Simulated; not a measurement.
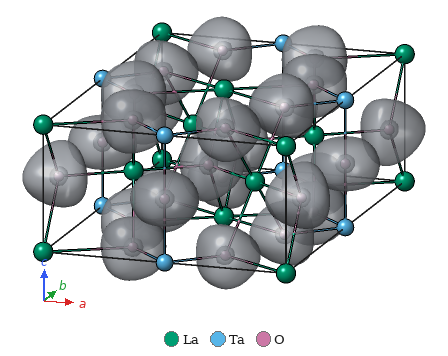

La₃TaO₇. Isosurface of the electron localisation function at 0.6 (grey), seen slightly off an axis. Only the valence region is drawn (cores and ρ < 0.01 e/Å³ removed). Sticks mark near contacts.

Space group Cmmm; a cell that goes back to a database of computed crystals (as listed there, or changed since), not necessarily the ambient phase; started from the database structure prototype, which need not be the ambient phase.

Theory: DFT, r2SCAN, plane waves, PAW.

Core electrons are frozen (PAW), and the valence fields are smoothed inside the atomic spheres.

Q: Identify the bonds, lone pairs and shells in this picture.

A: At this value the surface marks out 14 regions wrapped around O (the valence shell of each), counted in one cell of 22 atoms. Regions shared between cells count once.

Values along some short contacts:
Ta–O (1.98 Å): the ELF peaks at about 0.85 in the valence shell of O, 0.6 Å from its nucleus, and drops to about 0.20 between the two atoms (no shared electron pair shows on this line). La–O (2.34 Å): the ELF is about 0.25 at the midpoint: an ionic contact with no shared pair.

The r2SCAN single point behind this (11 atoms in its input) took 7.8 s on one NVIDIA H100 GPU, with 2 threads of AMD EPYC 7R13 (Zen 3). The host was shared, so the time is rough. The program was a development build.
